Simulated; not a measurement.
System: HgI₂, space group Cmc2_1 (No. 36), 6 atoms in the primitive cell.

```cif
data_structure
_symmetry_space_group_name_H-M 'Cmc2_1'
_symmetry_Int_Tables_number 36
_cell_length_a 4.7336
_cell_length_b 7.4083
_cell_length_c 13.9430
_cell_angle_alpha 90.000
_cell_angle_beta 90.000
_cell_angle_gamma 90.000
_cell_volume 488.95
loop_
_atom_site_label
_atom_site_type_symbol
_atom_site_symmetry_multiplicity
_atom_site_Wyckoff_symbol
_atom_site_fract_x
_atom_site_fract_y
_atom_site_fract_z
_atom_site_occupancy
Hg1 Hg 4 a 0.50000 0.84140 0.49610 1
I1 I 4 a 0.50000 0.09310 0.62890 1
I2 I 4 a 0.50000 0.58940 0.36320 1
```

Method: PBEsol, built-in PAW, no spin polarisation, no spin-orbit coupling, 7×7×2 k mesh, 420 eV cutoff.

What does the calculation give for the electronic structure? The path is Γ–X–S–R–A–Z–Γ–Y–X1–A1–T–Y|Z–T.

The material is gapped. The gap along this path is 1.96 eV and indirect, from the valence-band top between Z and Γ to the conduction-band bottom at Y; the smallest direct gap is 2.19 eV, at Y. At Z the top valence band lies only 0.01 eV lower. The top valence band spans 0.5 eV and the lowest conduction band 0.9 eV. The direct gaps are 2.41 eV at X1, 2.80 eV at R and 2.71 eV at Z. Within the window shown, the tallest peak of the filled states lies 0.5 eV under the valence-band top, at about 12 states per eV and cell.

Spin-orbit coupling is left out, which matters for Hg and I. The PAW data sets were made with another functional. LDA, GGA and most meta-GGA functionals understate gaps. The usual form of HgI2 is red tetragonal. In reduced coordinates of the cell that was run, X is (0.352, 0.352, 0), S is (0, 0.5, 0), R is (0, 0.5, 0.5), A is (0.352, 0.352, 0.5), Z is (0, 0, 0.5), Y is (−0.5, 0.5, 0), X1 is (−0.352, 0.648, 0), A1 is (−0.352, 0.648, 0.5) and T is (−0.5, 0.5, 0.5).

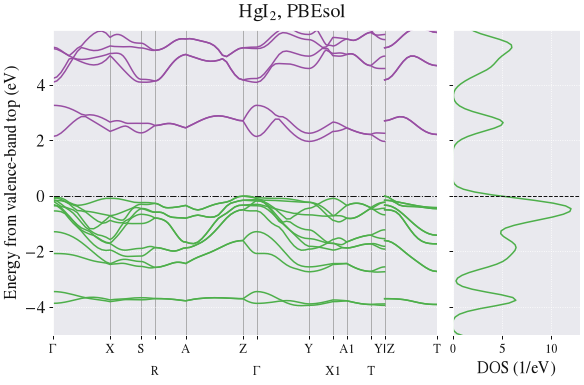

Band structure and density of states. Energies are counted from the top of the valence band. The DOS curve is built from the levels of the k mesh with Gaussians 0.55 eV wide, which also blur the band edges; ripples of that width can come from the mesh.

Run time: the PBEsol band structure behind this (6 atoms in its input) needed 2.1 min of wall time on 2 threads of Intel Xeon at 2.5 GHz (Skylake/Cascade Lake). The command was `dft run input.yaml --threads 2 --pin off --max-ram 5632MiB --backend cpu --events-out ev --progress --plain --runs-dir out`. The host was shared, so the time is rough. The program was a development build.
